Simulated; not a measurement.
# Single-point calculation, with input and output: IrO₂

System: IrO₂ (P4₂/mnm, 6 atoms in the cell).
Method: DFT, PBEsol, plane waves, PAW, PAW set soft_1.

The structure derives from an entry of the Crystallography Open Database.

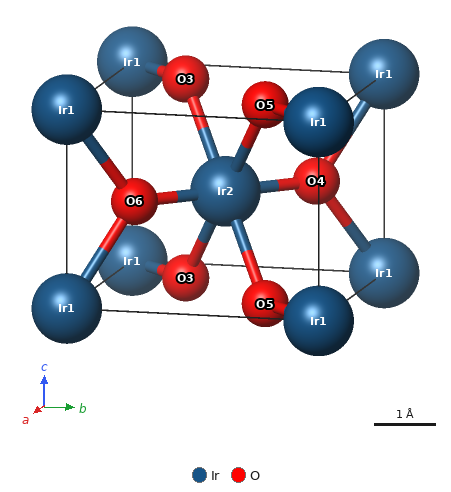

**Figure 1.** The structure (ball-and-stick view of the cell of the calculation, seen slightly off an axis; atoms are numbered from 1 in the order of the input). Near neighbours in the crystal (not all of them lie inside the picture): Ir has 6 O at 1.75 to 2.13 Å; O has 3 Ir at 1.75 to 2.13 Å.

Input:
```yaml
crystal:
  lattice:
    - [4.3265030206, 0.0, 0.0]
    - [0.0, 4.3265030206, 0.0]
    - [0.0, 0.0, 3.3686152518]
  atoms:
    - { symbol: Ir, position: [0.0, 0.0, 0.0] }
    - { symbol: Ir, position: [0.5, 0.5, 0.5] }
    - { symbol: O, position: [0.2865797752, 0.2865797752, 0.0] }
    - { symbol: O, position: [0.2134202248, 0.7865797752, 0.5] }
    - { symbol: O, position: [0.7134202248, 0.7134202248, 0.0] }
    - { symbol: O, position: [0.7865797752, 0.2134202248, 0.5] }
basis:
  ecutwfc: 520.0
kpoints:
  mp_grid: { grid: [10, 10, 12] }
hamiltonian:
  xc: pbesol
  pseudopotentials: { kind: paw, paw: { folder: soft_1 } }
scf:
  occupations: { method: fermi_dirac, width: 0.3 }
  n_extra_bands: 0
  max_iter: 100
output:
  forces: true
  eigenvalues: true
  stress: true
```

Launch command:
```bash
dft run input.yaml --threads 4 --pin off --max-ram 8192MiB --backend cpu --events-out ev --progress --plain --runs-dir out
```

The program's output:
```
Error: inconsistent input (scf.n_extra_bands, scf.occupations.method): n_bands = 29 leaves no empty band above the 29 bands per channel that the deck's 58 electrons occupy, and the occupations search for the Fermi level (a smearing at a finite width, or tetrahedra): a level found among occupied bands alone can fill a metal as an insulator; raise scf.n_extra_bands until at least 30 bands are solved (omitted, it auto-derives to 37) (see scf.n_extra_bands in the input reference)
```

Outcome:

| quantity | value |
| --- | --- |
| outcome | refused by the program |
| space group (tolerance 0.01 Å) | P4₂/mnm (136) |
| hardware | 4 threads of AMD EPYC (Zen 3), 32 GiB of memory available, shared host |

Diagnosis:

The input was spoiled on purpose: too few bands (`scf.n_extra_bands` and `scf.occupations`). Smearing needs empty bands above the Fermi level. The program refused the input: “inconsistent input (scf.n_extra_bands, scf.occupations.method): n_bands = 29 leaves no empty band above the 29 bands per channel that the deck's 58 electrons occupy, and the occupations search for the Fermi level (a smearing at a finite width, or tetrahedra): a level found among occupied bands alone can fill a metal as an insulator …”

Cost: the run behind this (6 atoms in its input) lasted 0.13 s of wall time on 4 threads of AMD EPYC 7R43 (Zen 3). The machine was shared, so the time is rough. The program was a development build.
